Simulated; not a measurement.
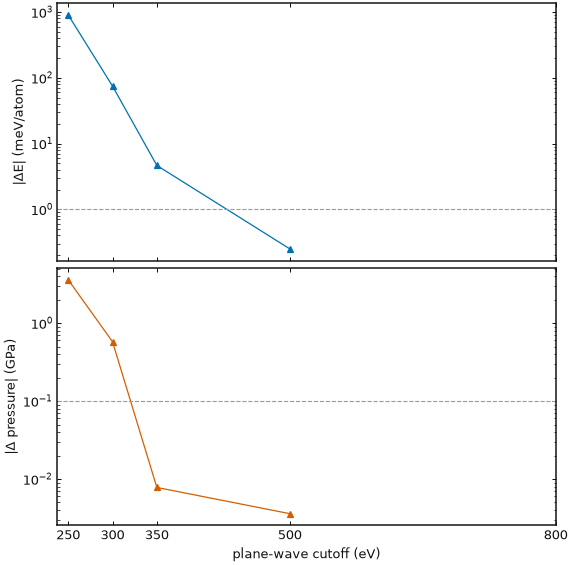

Scan of the plane-wave cutoff (density cutoff scaled with it).
- system: YbP (Fm-3m, 2 atoms in the cell)
- method: unnamed code, DFT, PBE, PAW with the program's default frozen-core files, scalar-relativistic; 13×13×13 k-mesh, Fermi–Dirac smearing of 0.03 eV
ΔE is the free energy less its value at the largest setting, 800 eV.
Dashed lines or grey bands mark the tolerance: 1 meV/atom and 0.1 GPa.
The pressure holds the program's Pulay correction for the finite basis; without it, low cutoffs would be much further off.

Q: What is enough for the free energy to 1 meV/atom?

A: The free energy is within 1 meV/atom of the largest setting's value from 500 eV on. It is off by 900 meV/atom at 250 eV, 75 meV/atom at 300 eV and 4.6 meV/atom at 350 eV (always above it). The smaller bases give higher energies, which fall towards the limit as the basis grows.

Q: And the pressure, to 0.1 GPa?

A: The pressure is within 0.1 GPa of the largest setting's value from 350 eV on. It is off by 3.6 GPa at 250 eV and 0.58 GPa at 300 eV (always above it).

Run times: 5 timed runs behind this (inputs of 2 atoms) needed 3.6 to 9.3 s of wall time each (median 4.2 s), on one thread (processor not recorded). The program was a development build.
